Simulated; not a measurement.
System: a (001) slab cut from WS₂ (R3m), of composition WS₄ (not the bulk's), ended by S planes, 5 atoms in the cell.

```yaml
crystal:
  lattice:
    - [3.14761, 0.00000, 0.00000]
    - [-1.57380, 2.72591, 0.00000]
    - [0.00000, 0.00000, 24.60753]
  atoms:
    - { symbol: S, position: [0.66667, 0.33333, 0.30478] }
    - { symbol: S, position: [0.33333, 0.66667, 0.43633] }
    - { symbol: W, position: [0.66667, 0.33333, 0.50001] }
    - { symbol: S, position: [0.33333, 0.66667, 0.56367] }
    - { symbol: S, position: [0.00000, 0.00000, 0.69522] }
```

Method: DFT PBEsol, scalar-relativistic, plane waves, PAW, no spin polarisation, 9×9×1 k mesh, 420 eV cutoff, Gaussian smearing of 0.05 eV.

What does the potential across the slab give for the work function?

The work function is 7.06 eV on the top face and 7.09 eV on the bottom face. The two vacuum levels nearly agree, so the slab has next to no dipole along its normal. The outermost atoms are 9.6 Å apart, which leaves 15.0 Å of vacuum in a cell 24.6 Å high.

Spin-orbit coupling is left out, which matters for W.

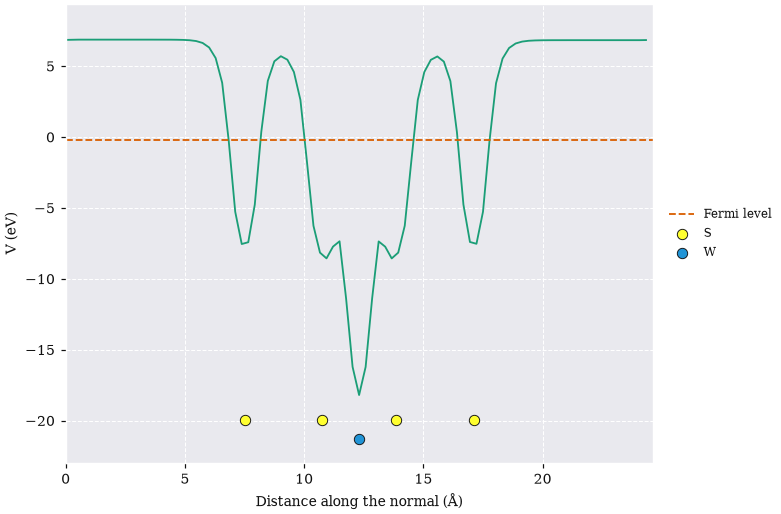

Plane-averaged electrostatic potential energy of an electron across the slab; circles at the bottom mark the heights of the atoms.

Run time: a run of the PBEsol single point behind this (5 atoms in its input) took 5.5 s on one thread of Arm Neoverse V2, with a peak memory of 0.38 GiB. The command was `dft run input.yaml --threads 1 --pin off --max-ram 2560MiB --backend cpu --events-out ev --progress --plain --runs-dir out`. The host was shared with other jobs. The program was a development build.
